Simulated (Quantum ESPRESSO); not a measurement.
Run report: AlP, geometry relaxation (part 2 of 2)

Continued. System: AlP (I-4m2, 2 atoms in the cell). Method: Kohn-Sham DFT of a periodic cell, PBE, SSSP 1.3 efficiency PBE, no spin polarisation (Quantum ESPRESSO 7.5); cutoff 748.31 eV, 8×8×8 k-mesh, fermi-dirac of 0.05 eV. The structure derives from an entry of the Crystallography Open Database.

Geometry of the input (Å; fractional positions):
```
0.0000  2.7528  2.7255
2.7528  0.0000  2.7255
2.7528  2.7528  0.0000
P  0.7500  0.7500  0.7500
Al 0.0000  0.0000  0.0000
```

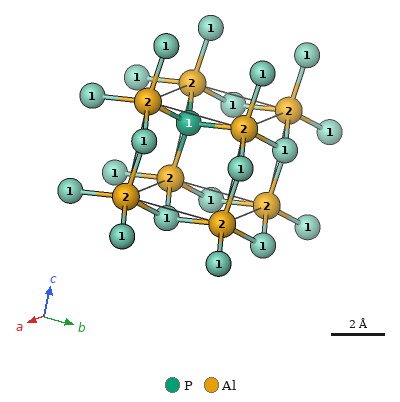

**Figure 1.** The input geometry (ball-and-stick view of the reduced cell, seen slightly off an axis; neighbours outside the cell are drawn fainter; atoms are numbered from 1 in the order of the input). An atom can appear more than once, as a periodic image.

Log, continued
```
          k = 0.1759 0.1759-0.1777 (  1924 PWs)   bands (ev):

    -5.9045   1.7235   4.4044   4.4626   8.1364   9.9751  10.0190  11.7098
    13.1488

          k = 0.2639 0.2639-0.2665 (  1913 PWs)   bands (ev):

    -5.2665   0.1061   4.1638   4.2370   7.7627   9.7810   9.8637  12.9823
    14.5083

          k =-0.3518-0.3518 0.3553 (  1916 PWs)   bands (ev):

    -4.9071  -0.5919   4.0763   4.1552   7.6272   9.6406   9.7298  13.1103
    16.5801

          k = 0.1759 0.0000 0.0000 (  1919 PWs)   bands (ev):

    -6.3254   3.7408   4.4009   4.4349   8.8133   9.1490  10.1512  10.2122
    12.2388

          k = 0.2639 0.0880-0.0888 (  1931 PWs)   bands (ev):

    -5.9500   2.2670   4.0527   4.1107   8.5889   9.5787  10.6124  10.7790
    12.6292

          k = 0.3518 0.1759-0.1777 (  1924 PWs)   bands (ev):

    -5.3505   0.6357   3.6526   3.8576   8.3601   9.7024  10.7027  11.3030
    14.3444

          k =-0.2639-0.4398 0.4442 (  1920 PWs)   bands (ev):

    -4.8422  -0.3858   3.2843   3.8743   8.2619   9.5200  10.3490  12.9276
    14.8541

          k =-0.1759-0.3518 0.3553 (  1925 PWs)   bands (ev):

    -4.9657  -0.1541   3.1389   4.0983   8.4126   9.6409  10.1833  13.0196
    14.0745

          k =-0.0880-0.2639 0.2665 (  1922 PWs)   bands (ev):

    -5.5619   1.1398   3.2922   4.4459   8.7600   9.9649  10.1695  11.5761
    12.4771

          k = 0.0000-0.1759 0.1777 (  1932 PWs)   bands (ev):

    -6.1064   2.6923   3.8654   4.7396   9.0422   9.5440   9.8400  10.8488
    12.3217

          k = 0.3518 0.0000 0.0000 (  1938 PWs)   bands (ev):

    -5.6871   1.9729   3.6103   3.6285   7.7506   8.9386  11.8294  11.9557
    12.7203

          k = 0.4398 0.0880-0.0888 (  1928 PWs)   bands (ev):

    -5.1806   0.9136   3.0113   3.3625   7.6505   8.8672  11.8361  12.3348
    14.8073

          k =-0.1759-0.5277 0.5330 (  1920 PWs)   bands (ev):

    -4.6538   0.0121   2.2383   3.3669   7.6912  10.1770  11.6705  11.9854
    15.5769

          k =-0.0880-0.4398 0.4442 (  1919 PWs)   bands (ev):

    -4.5671  -0.0892   1.8080   3.6281   8.0213  10.9561  11.5694  12.4746
    13.9972

          k = 0.0000-0.3518 0.3553 (  1923 PWs)   bands (ev):

    -5.0205   0.5556   2.0713   4.0614   8.6504  10.8824  11.0714  11.3852
    12.4960

          k = 0.5277 0.0000-0.0000 (  1926 PWs)   bands (ev):

    -4.8039   0.3703   3.0261   3.0338   6.8629   7.7635  13.8640  14.0535
    15.1501

          k =-0.0880-0.6157 0.6218 (  1928 PWs)   bands (ev):

    -4.4028  -0.1448   2.3397   2.9665   6.9635   8.1836  13.9723  14.1859
    16.0398

          k =-0.0000-0.5277 0.5330 (  1913 PWs)   bands (ev):

    -4.2960  -0.1253   1.5096   3.1861   7.3437   9.9971  13.2595  13.5099
    14.1272

          k =-0.7036 0.0000 0.0000 (  1936 PWs)   bands (ev):

    -4.2709  -0.4094   2.8206   2.8213   6.4970   7.3748  15.7306  15.8883
    16.7281

          k = 0.0000 0.0000 0.1777 (  1928 PWs)   bands (ev):

    -6.3213   3.7808   4.3843   4.3843   8.7815   9.1574  10.1909  10.1909
    12.3966

          k = 0.1759 0.1759 0.0000 (  1925 PWs)   bands (ev):

    -6.1101   2.6988   3.9069   4.6997   9.0186   9.5992   9.8366  10.8444
    12.2493

          k = 0.2639 0.2639-0.0888 (  1926 PWs)   bands (ev):

    -5.5678   1.1542   3.3403   4.3916   8.7314  10.0015  10.1386  11.6105
    12.4549

          k =-0.3518-0.3518 0.5330 (  1924 PWs)   bands (ev):

    -4.9692  -0.1440   3.1969   4.0357   8.3627   9.7031  10.1299  13.0542
    14.0967

          k =-0.2639-0.2639 0.4442 (  1928 PWs)   bands (ev):

    -4.8372  -0.3873   3.3441   3.8116   8.2050   9.6090  10.2864  12.8575
    14.8278

          k =-0.1759-0.1759 0.3553 (  1928 PWs)   bands (ev):

    -5.3414   0.6301   3.7001   3.8004   8.3127   9.7901  10.6458  11.2375
    14.3807

          k =-0.0880-0.0880 0.2665 (  1935 PWs)   bands (ev):

    -5.9425   2.2732   4.0144   4.1159   8.5481   9.5755  10.6714  10.7608
    12.7145

          k = 0.3518 0.1759-0.0000 (  1922 PWs)   bands (ev):

    -5.5068   1.3993   3.0347   3.9480   8.7249   9.6391  10.2588  11.6675
    13.1611

          k =-0.2639-0.4398 0.6218 (  1917 PWs)   bands (ev):

    -4.9229   0.3111   2.4720   3.5706   8.8070   9.5900  10.8865  11.9598
    14.2768

          k =-0.1759-0.3518 0.5330 (  1910 PWs)   bands (ev):

    -4.5989  -0.2411   2.3193   3.4046   8.7795   9.3543  11.7312  12.4985
    13.7728

          k =-0.0880-0.2639 0.4442 (  1917 PWs)   bands (ev):

    -4.9103   0.3019   2.4304   3.6065   8.7723   9.6340  10.8054  11.9573
    14.3204

          k = 0.0000-0.1759 0.3553 (  1917 PWs)   bands (ev):

    -5.4936   1.3994   2.9787   3.9778   8.6750   9.6191  10.3121  11.6531
    13.1784

          k = 0.3518 0.0000 0.1777 (  1927 PWs)   bands (ev):

    -5.5044   1.3843   3.0031   3.9825   8.7382   9.6806  10.3275  11.5721
    13.1380

          k =-0.1759-0.5277 0.7107 (  1920 PWs)   bands (ev):

    -4.7005   0.2924   2.4358   2.9147   7.8885   8.7887  11.5987  13.9780
    14.9478

          k =-0.0880-0.4398 0.6218 (  1910 PWs)   bands (ev):

    -4.3499  -0.0446   1.7433   2.7671   8.2689  10.1002  11.2573  13.1073
    14.4033

          k =-0.0000-0.3518 0.5330 (  1908 PWs)   bands (ev):

    -4.4629   0.0939   1.5686   3.0953   8.7180  10.3992  10.9812  12.8264
    13.9092

          k =-0.2639 0.6157-0.4442 (  1926 PWs)   bands (ev):

    -4.9216   0.2961   2.4324   3.6048   8.8463   9.6954  10.9148  11.8781
    14.2319

          k =-0.1759 0.7036-0.5330 (  1929 PWs)   bands (ev):

    -4.7010   0.2854   2.4122   2.9234   7.9123   8.8096  11.7717  13.8148
    14.9407

          k =-0.7036 0.1759 0.0000 (  1910 PWs)   bands (ev):

    -4.2432  -0.2454   2.2876   2.4278   7.5521   8.4714  13.3527  13.7113
    16.0820

          k =-0.1759 0.5277-0.3553 (  1914 PWs)   bands (ev):

    -4.6045  -0.2481   2.2902   3.4233   8.8483   9.4439  11.6603  12.5660
    13.8552

          k =-0.0880 0.6157-0.4442 (  1918 PWs)   bands (ev):

    -4.3553  -0.0508   1.7333   2.7549   8.3149  10.1502  11.4107  13.2447
    14.2785

          k =-0.7036 0.0000 0.1777 (  1924 PWs)   bands (ev):

    -4.2464  -0.2448   2.2731   2.4180   7.5795   8.4950  13.5643  13.8905
    15.8655

          k = 0.0000 0.5277-0.3553 (  1912 PWs)   bands (ev):

    -4.4735   0.0827   1.5799   3.0721   8.7741  10.5491  11.1169  12.8141
    13.8071

          k = 0.0000 0.0000 0.3553 (  1948 PWs)   bands (ev):

    -5.6721   2.0220   3.5683   3.5683   7.7037   8.9388  11.8983  11.8983
    12.8291

          k =-0.3518-0.3518 0.7107 (  1921 PWs)   bands (ev):

    -5.0272   0.5792   2.1208   3.9968   8.5708  10.9693  11.0280  11.4148
    12.4723

          k =-0.2639-0.2639 0.6218 (  1919 PWs)   bands (ev):

    -4.5643  -0.0708   1.8559   3.5601   7.9462  10.9816  11.5273  12.4471
    14.0133

          k =-0.1759-0.1759 0.5330 (  1909 PWs)   bands (ev):

    -4.6367   0.0251   2.2686   3.3015   7.6316  10.0925  11.7151  11.9215
    15.6263

          k =-0.0880-0.0880 0.4442 (  1918 PWs)   bands (ev):

    -5.1607   0.9446   2.9971   3.3032   7.6029   8.8128  11.8853  12.2926
    14.8800

          k =-0.1759-0.3518 0.7107 (  1912 PWs)   bands (ev):

    -4.4678   0.1048   1.6147   3.0384   8.6645  10.4526  11.0735  12.7101
    13.9072

          k =-0.0880-0.2639 0.6218 (  1906 PWs)   bands (ev):

    -4.3371  -0.0203   1.7375   2.7270   8.2105  10.0254  11.3056  13.2068
    14.3667

          k =-0.0000-0.1759 0.5330 (  1922 PWs)   bands (ev):

    -4.6777   0.3261   2.3723   2.9046   7.8342   8.7122  11.6709  13.9220
    14.9999

          k =-0.7036 0.3518 0.0000 (  1904 PWs)   bands (ev):

    -4.2072  -0.0036   1.7563   2.1068   9.1618  10.6917  10.9796  11.1544
    16.0901

          k =-0.7036 0.0000 0.3553 (  1904 PWs)   bands (ev):

    -4.2212  -0.0226   1.7516   2.1049   9.2568  10.8030  11.0793  11.2948
    15.9271

          k =-0.0000 0.0000 0.5330 (  1924 PWs)   bands (ev):

    -4.7752   0.4329   2.9660   2.9660   6.8153   7.6989  13.9543  13.9543
    15.2509

          k =-0.1759-0.1759 0.7107 (  1912 PWs)   bands (ev):

    -4.2778  -0.0804   1.5110   3.1168   7.2717   9.8831  13.2544  13.5741
    14.1144

          k =-0.0880-0.0880 0.6218 (  1910 PWs)   bands (ev):

    -4.3730  -0.0864   2.2991   2.8988   6.9036   8.0896  14.0581  14.0953
    16.0935

          k =-0.7036 0.5277 0.0000 (  1912 PWs)   bands (ev):

    -4.2176  -0.1881   2.2298   2.3834   7.4903   8.3790  13.4384  13.8255
    15.9911

          k = 0.0000 0.0000-0.7107 (  1940 PWs)   bands (ev):

    -4.2352  -0.3421   2.7525   2.7525   6.4458   7.2847  15.7941  15.7941
    16.8315

     the Fermi energy is     5.6852 ev

!    total energy              =     -53.63998814 Ry
     estimated scf accuracy    <          2.9E-10 Ry
     smearing contrib. (-TS)   =      -0.00000000 Ry
     internal energy E=F+TS    =     -53.63998814 Ry

     The total energy is F=E-TS. E is the sum of the following terms:
     one-electron contribution =       3.49990068 Ry
     hartree contribution      =       1.86687306 Ry
     xc contribution           =      -6.97305507 Ry
     ewald contribution        =     -17.35344772 Ry
     one-center paw contrib.   =     -34.68025909 Ry

     convergence has been achieved in  13 iterations

     Forces acting on atoms (cartesian axes, Ry/au):

     atom    1 type  1   force =     0.00000000   -0.00000000    0.00000000
     atom    2 type  2   force =    -0.00000000    0.00000000   -0.00000000

     Total force =     0.000000     Total SCF correction =     0.000000

     Computing stress (Cartesian axis) and pressure

          total   stress  (Ry/bohr**3)                   (kbar)     P=        9.58
   0.00005101  -0.00000000   0.00000000            7.50       -0.00        0.00
  -0.00000000   0.00005101  -0.00000000           -0.00        7.50       -0.00
   0.00000000   0.00000000   0.00009333            0.00        0.00       13.73

     BFGS Geometry Optimization
     Energy error            =      3.1E-62 Ry
     Gradient error          =      1.2E-31 Ry/Bohr

     bfgs converged in   1 scf cycles and   0 bfgs steps
     (criteria: energy <  1.0E-05 Ry, force <  4.0E-04 Ry/Bohr)

     End of BFGS Geometry Optimization

     Final energy             =     -53.6399881435 Ry
Begin final coordinates

ATOMIC_POSITIONS (crystal)
P                0.7500000000        0.7500000000        0.7500000000
Al               0.0000000000        0.0000000000        0.0000000000
End final coordinates

=------------------------------------------------------------------------------=
   JOB DONE.
=------------------------------------------------------------------------------=
```

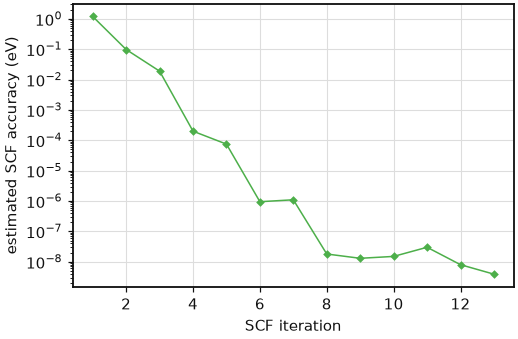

**Figure 2.** Convergence of the self-consistent field: estimated SCF accuracy against the iteration. The field takes 13 iterations in all.

Key numbers

```tsv
quantity	value
outcome	converged
space group (tolerance 0.01 Å)	I-4m2 (119)
electrons treated	8
free energy	−729.8092 eV
Fermi energy	5.685 eV
gap on the k-point mesh	1.54 eV
pressure	0.96 GPa
final volume	41.31 Å³
largest force (length of the vector)	under 0.001 eV/Å
wall time	38 s
peak memory	0.2 GiB
```

Hardware used: one thread of Arm Neoverse V1. The host was shared with other jobs.
